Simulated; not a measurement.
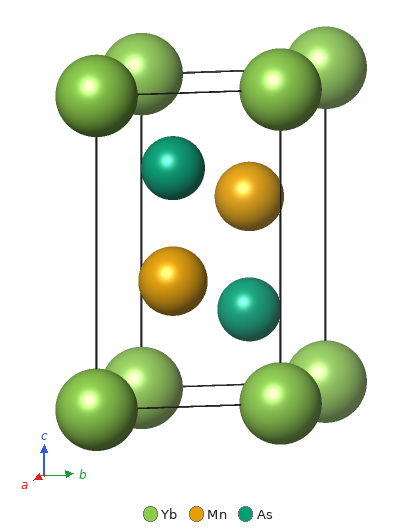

We look at a spheres-only model of the crystal slightly off an axis. The conventional unit cell is outlined; an atom on or near a face, edge or corner is repeated at each equivalent position.

### Read off the composition.

YbMn2As2. The cell holds 1 Yb, 2 Mn, 2 As, counting shared atoms by their share.

### What are the crystal system and the lattice centring?

Primitive hexagonal lattice; the crystal system is trigonal.

### Give the space group.

P-3m1 (No. 164), with Yb on 1a, Mn on 2d and As on 2d.

### Which textbook structure type do you recognise?

CaAl₂Si₂ type.

It goes back to a structure as deposited in the Crystallography Open Database. Earlier steps of the study, as a rule a relaxation of our own, may have changed the cell and positions, so they can lie some per cent off the listed ones. It went into a calculation with the program.

At this level of theory the run's own cell isn't at rest (stretched, at -5 GPa), so its distances can differ from those at equilibrium, the more so the softer the solid.

Run time: the PBE single point behind this (5 atoms in its input) took 8.8 s on 8 threads of Arm Neoverse V1, with a peak memory of 0.74 GiB. Launch command: `dft run input.yaml --threads 8 --pin off --max-ram 14336MiB --backend cpu --events-out ev --progress --plain --runs-dir out`. The host was shared, so the time is rough. The program was a development build.
